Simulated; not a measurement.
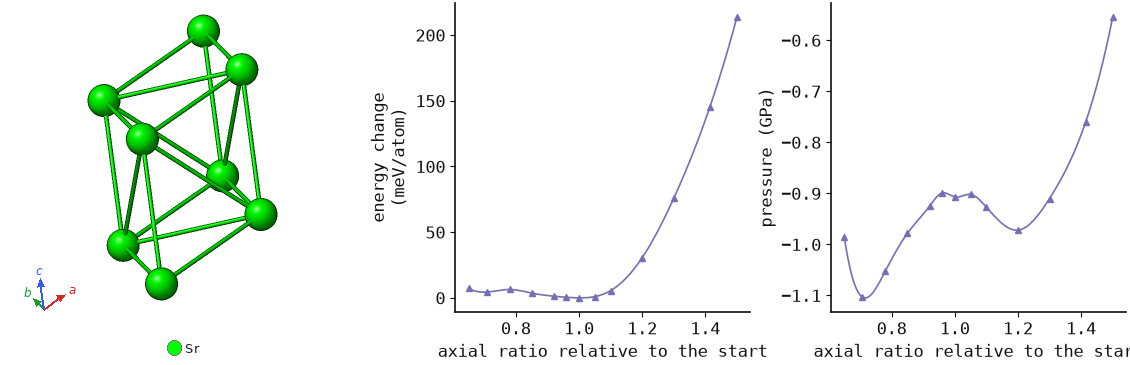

The picture above shows the energy change and pressure against relative axial ratio for Sr, space group Fm-3m (No. 225). The cell is drawn beside the plot.

Structure:
```yaml
crystal:
  lattice:
    - [0.00000, 3.04235, 3.04235]
    - [3.04235, 0.00000, 3.04235]
    - [3.04235, 3.04235, 0.00000]
  atoms:
    - { symbol: Sr, position: [0.00000, 0.00000, 0.00000] }
```

Method: deformation of a crystal at fixed volume, lengths along the axis scaled against those across it, fractional coordinates fixed, by plane-wave density functional theory with PAW datasets, free energies less that of the undisturbed cell, pressure positive in compression; scalar-relativistic. Level: PBEsol, no spin polarisation.

| setting | value |
| --- | --- |
| wave cutoff | 420 eV |
| k mesh | 10×10×10 |
| occupations | Gaussian |
| smearing width | 0.03 eV |
| k shift | (0, 0, 0) (mesh steps) |
| start | as given |
| path | tetragonal |
| axis direction | (0, 0, 1) (Cartesian unit vector) |

> At which relative axial ratio is the energy change least?

The lowest computed point is at relative axial ratio 1.000 (0 meV/atom); there is a further local minimum at 0.707 (4 meV/atom); the curve passes over a maximum at 0.780 (6 meV/atom).

> How does the pressure vary with relative axial ratio?

It goes from −0.986 GPa at relative axial ratio 0.650 to −0.555 GPa at 1.500, not monotonically, with a low of −1.103 GPa at 0.707.

Limits of the calculation: narrow smearing for a metal; reference crystal is not relaxed.

Timing: 13 of the runs behind this (PBEsol single point) took 0.89 to 1.6 s of wall time each (median 0.98 s), on one thread of AMD EPYC 9R45 (Zen 5) or Arm Neoverse V2. Launch command: `dft run input.yaml --threads 1 --pin off --max-ram 2560MiB --backend cpu --events-out ev --progress --plain --runs-dir out`. The hosts were shared, and the program was a development build.
